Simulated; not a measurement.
System: Te₂Mo, space group P6_3/mmc (No. 194).

Starting cell:
```xyz
6
Lattice="3.5182 0.0000 0.0000 -1.7591 3.0469 0.0000 0.0000 0.0000 13.9736" Properties=species:S:1:pos:R:3 pbc="T T T"
Te    0.0000    2.0312    8.6776
Te    1.7591    1.0156    1.6908
Te    0.0000    2.0312   12.2828
Te    1.7591    1.0156    5.2960
Mo    0.0000    2.0312    3.4934
Mo    1.7591    1.0156   10.4802
```

How it was computed, with an electronic-structure code: one atom of a crystal moved along a line, all else fixed, by plane-wave density functional theory with PAW datasets, free energies less that of the undisturbed cell, pressure positive in compression; scalar-relativistic. Level: r2SCAN, no spin polarisation.

wave cutoff 500 eV; k mesh 12×12×2; occupations Gaussian; smearing width 0.05 eV; k shift (0, 0, 0) (mesh steps); start as given; moved atom 5; direction (0.5774, 0.5774, 0.5774) (Cartesian unit vector).

What does the calculation give for the energy change, force along the direction (sum over moved atoms) and pressure against displacement? The displacement takes the values −0.1000, −0.0667, −0.0333, 0.0000, 0.0167, 0.0333, 0.0500, 0.0667, 0.0833, 0.1000 Å.

The energy rises on both sides of the starting structure, which is therefore the lowest of these points. The energy change is 0.0864 eV/cell at displacement −0.1000 Å and 0.0850 eV/cell at 0.1000 Å; the lowest computed point is at displacement 0.0000 Å (0.0000 eV/cell). The force along the direction (sum over moved atoms) falls from 1.74 eV/Å at displacement −0.1000 Å to −1.70 eV/Å at 0.1000 Å, and changes sign near 0.000 Å. The pressure goes from 2.451 GPa at displacement −0.1000 Å to 2.444 GPa at 0.1000 Å, not monotonically, with a low of 2.237 GPa at 0.0000 Å. The harmonic force constant k (E = k x²/2 near the start) is 17.1 eV/Å².

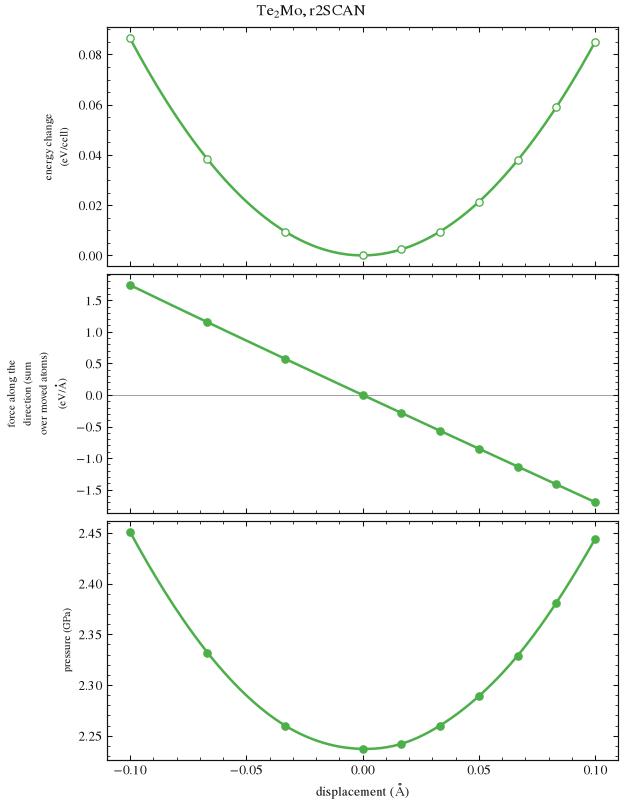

Note: reference crystal is not relaxed.

Run times: 10 of the runs behind this (r2SCAN single point; inputs of 6 atoms) took 31 s to 3.9 min of wall time each (median 3.2 min), on 2 threads of Intel Xeon at 2.5 GHz (Skylake/Cascade Lake). Launch command: `dft run input.yaml --threads 2 --pin off --max-ram 5120MiB --backend cpu --events-out ev --progress --plain --runs-dir out`. The hosts were shared, and the program was a development build.
